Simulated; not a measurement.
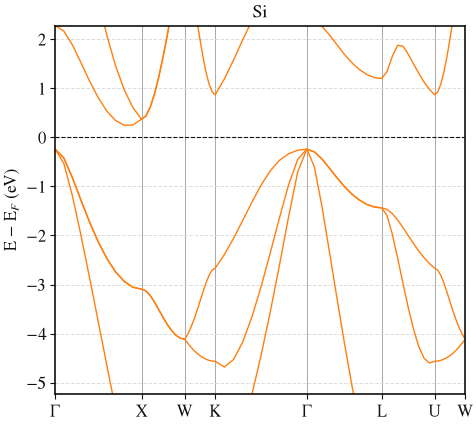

Band structure. Energies are counted from the Fermi level. The path runs straight from each named point to the next.

Calculation on diamond-type Si, space group Fd-3m, 2 atoms in the primitive cell; cubic a = 5.444 Å.

Level of theory: PBEsol, all-electron LAPW, no spin polarisation, no spin-orbit coupling, 8×8×8 k mesh.

Q: Is there a gap? Give its size, its kind and where the band edges lie.

A: The bands leave a gap. The gap along this path is 0.49 eV and indirect, from the valence-band top at Γ to the conduction-band bottom between Γ and X; the smallest direct gap is 2.52 eV, at Γ.

Q: What are the direct gaps at K, L and X?

A: The direct gaps are 3.53 eV at K, 2.64 eV at L and 3.46 eV at X.

LDA, GGA and most meta-GGA functionals understate gaps.

Run time: the PBEsol band structure behind this (2 atoms in its input) took 9.4 s (wall time) on one thread of Arm Neoverse N1, with a peak memory of 0.22 GiB. The host was shared with other jobs. The program was a development build.
